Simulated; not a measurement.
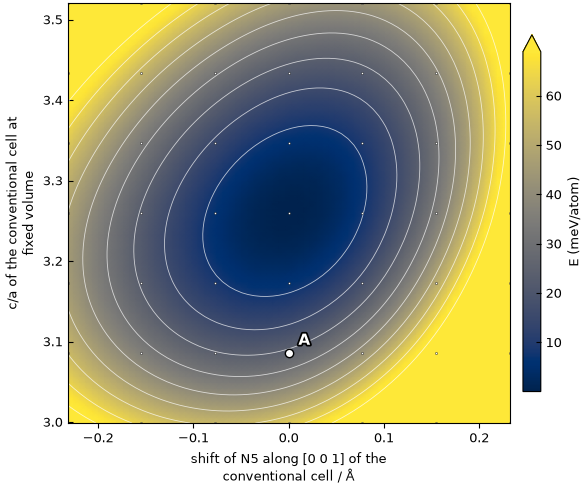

In₃GaN₄ (P3m1, No. 156; 8 atoms in the cell). The energy is mapped over a free internal coordinate and the cell. The first coordinate is: shift of N5 along [0 0 1] of the conventional cell, Cartesian (0 0 1), its symmetry partners moved as symmetry demands (measured in the relaxed cell); the second: c/a of the conventional cell at fixed volume. Nothing is relaxed (all other coordinates fixed). The grid has 7 × 7 points. Points are written as (first, second). All energies are given in meV/atom relative to the lowest grid point. All numbers below come from DFT PBEsol, scalar-relativistic, plane waves, PAW. Settings: cutoff 520 eV, k-mesh 15×15×4 in the order of the run's cell vectors, gaussian smearing 0.15 eV, no spin polarisation.

The picture shows a smooth colour map with a few white contour lines, dots at the grid points, one colour for all values above the top of the scale, the point A. Between grid points the surface is interpolated.

### Is A at rest? If not, where is it pushed?

A, at (0.000 Å, 3.086), is not a stationary point. The computed force is 110 meV/atom for each Å towards smaller values of the first coordinate and 310 meV/atom for each unit towards larger values of the second coordinate.

PAW datasets: the set soft_1.

Time and hardware: the run behind this (8 atoms in its input) needed 29 min on 4 threads of Arm Neoverse N1. Command: `dft run input.yaml --threads 4 --pin off --max-ram 8192MiB --backend cpu --events-out ev --progress --plain --runs-dir out`. The host was shared, and the program was a development build.
